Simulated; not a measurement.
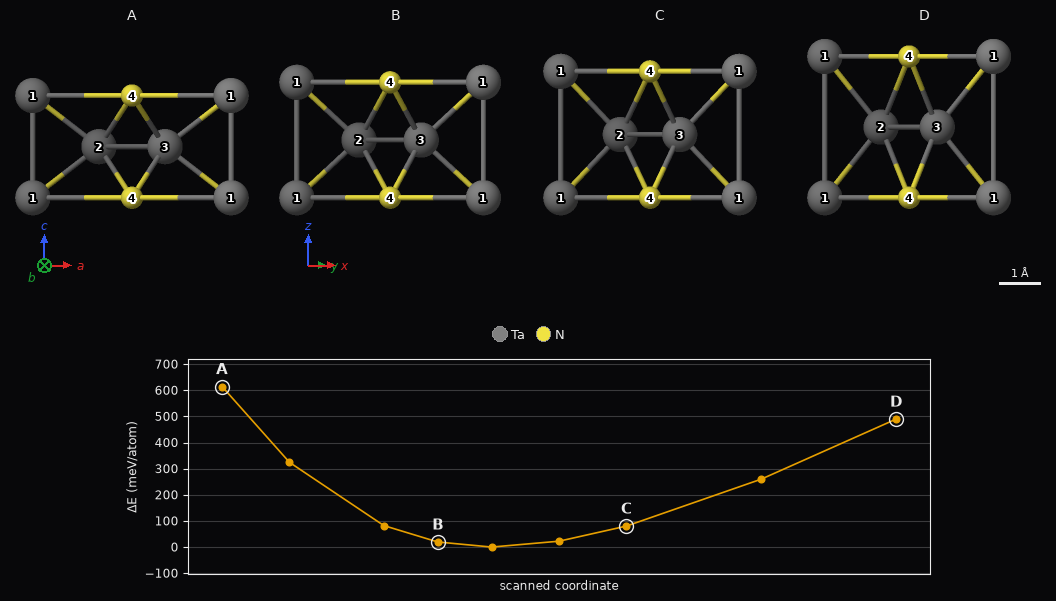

A scan of crystalline TaN (P6/mmm) along one coordinate. x, y and z are the Cartesian axes of the input. Style: ball-and-stick. Shown: the cell of the calculation, along the b axis.

Method: DFT PBEsol, scalar-relativistic, plane waves, PAW. Settings: plane-wave cutoff 420 eV; k-point mesh 12 × 12 × 18; occupations gaussian; smearing width 0.15 eV; no spin polarisation. Energies (free energies at the smearing named) are counted from the relaxed crystal.

### Which coordinate changes from frame to frame?

The ratio of the cell's length along z to its lengths across, counted as 1 for the reference, is changed at fixed volume (a c/a path), with the atoms kept at their fractional coordinates. In the frames the relative ratio is 0.80 (A), 0.96 (B), 1.10 (C), 1.30 (D). Of the computed points the lowest is at the relative ratio 1.00, 0 meV/atom. At the ends of the scan the energy is 614 meV/atom (0.80) and 490 meV/atom (1.30). The distortion keeps the space group P6/mmm. At the relative ratio 1.30 the cell of the drawing goes a 5.205 → 4.769 Å, b 5.205 → 4.769 Å, c 2.904 → 3.459 Å.

Timing: 9 of the runs behind this (PBEsol single point; inputs of 6 atoms) took 18 to 26 s of wall time each (median 19 s), on one thread of Arm Neoverse V2. Launch command: `dft run input.yaml --threads 1 --pin off --max-ram 2560MiB --backend cpu --events-out ev --progress --plain --runs-dir out`. The hosts were shared with other jobs. The program was a development build.
